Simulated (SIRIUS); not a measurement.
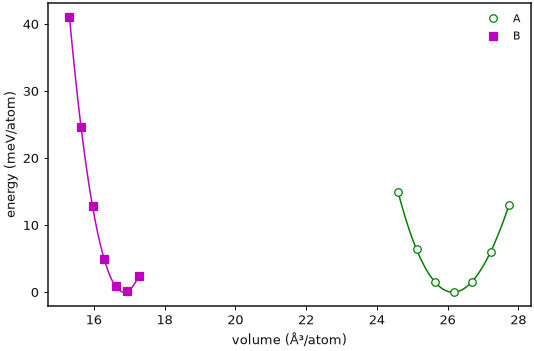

The figure compares two calculations of the energy against volume, each curve from its own zero. The first is for BeSe, space group F-43m (No. 216).

The cell holds 2 atoms.

How it was computed, with SIRIUS 7.12.0: all-electron LAPW DFT, no spin polarisation; energies at scaled volumes of the given cell, shape and fractions fixed, counted from the fit's minimum, third-order Birch-Murnaghan fit. Level: PBEsol.

k mesh 9×9×9; occupations Fermi–Dirac; smearing width 0.05 eV; potentials all electron FP LAPW; program settings basis apw+lo standard, gk cutoff 3.77 1/bohr, pw cutoff 20 1/bohr.

In the second, Be is replaced by Mg on all its sites, which gives MgSe in the same structure.

Question: Which of A and B is the second calculation, and what did the change do?

Answer: A. The equilibrium volume rises from 16.86 to 26.16 Å³/atom (+55 %) and the bulk modulus falls from 79.6 to 47.5 GPa (−40 %).

V0 and the bulk modulus come from third-order Birch–Murnaghan fits.

Run times: of two timed runs behind this (PBEsol equation of state; inputs of 2 atoms), the shorter needed 3.7 min of wall time and the longer 5.7 min, on one thread of Arm Neoverse V1 or Arm Neoverse V2. The hosts were shared with other jobs.
